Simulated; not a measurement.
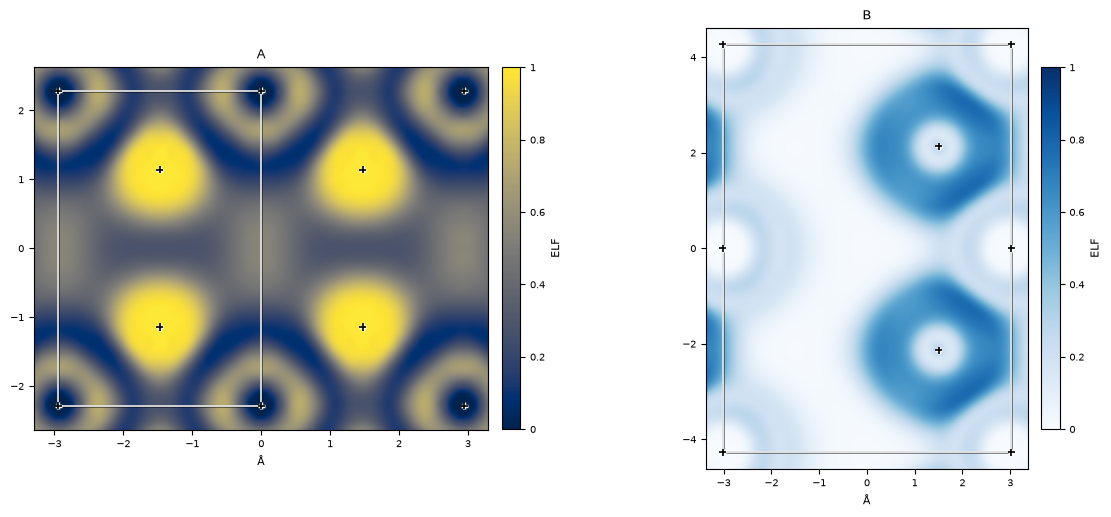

The ELF of 2 systems, each on a plane through atoms (crosses mark nuclei in the plane).

These are results of Kohn-Sham DFT of a periodic cell, HSE06 form with a typed share of exact exchange, built-in PAW, not measurements.

System 1: InAs, the (011) plane of the conventional cell. Space group F-43m; computed pressure about 2 GPa in this cell.

```
In As
1.0
     6.03600    0.00000    0.00000
     0.00000    0.00000   -6.03600
     0.00000    6.03600    0.00000
In As
4 4
Direct
  0.50000 0.50000 0.00000
  0.00000 0.50000 0.50000
  0.00000 0.00000 0.00000
  0.50000 0.00000 0.50000
  0.75000 0.75000 0.25000
  0.25000 0.75000 0.75000
  0.25000 0.25000 0.25000
  0.75000 0.25000 0.75000
```

System 2: TiH, the (010) plane of the conventional cell. Space group P4₂/mmc; a structure from a database of computed crystals, not necessarily the ambient phase; computed pressure about −5 GPa in this cell.

### Match each panel to its system.

Panel A is system 2, TiH: the plane holds Ti and H. Ti–H (1.86 Å): the ELF climbs to about 1 towards the hydrogen. Panel B is system 1, InAs: the plane holds In and As. In–As (2.61 Å): the ELF peaks at about 0.80 between the atoms; localised, covalent bonding.

Run times: of two timed runs behind this (inputs of 2 to 4 atoms), the shorter needed 11 s of wall time and the longer 14 s, on 2 threads of Arm Neoverse V1 or Arm Neoverse V2. Launch command: `dft run input.yaml --threads 2 --pin off --max-ram 5632MiB --backend cpu --events-out ev --progress --plain --runs-dir out`. The hosts were shared with other jobs. The program was a development build.
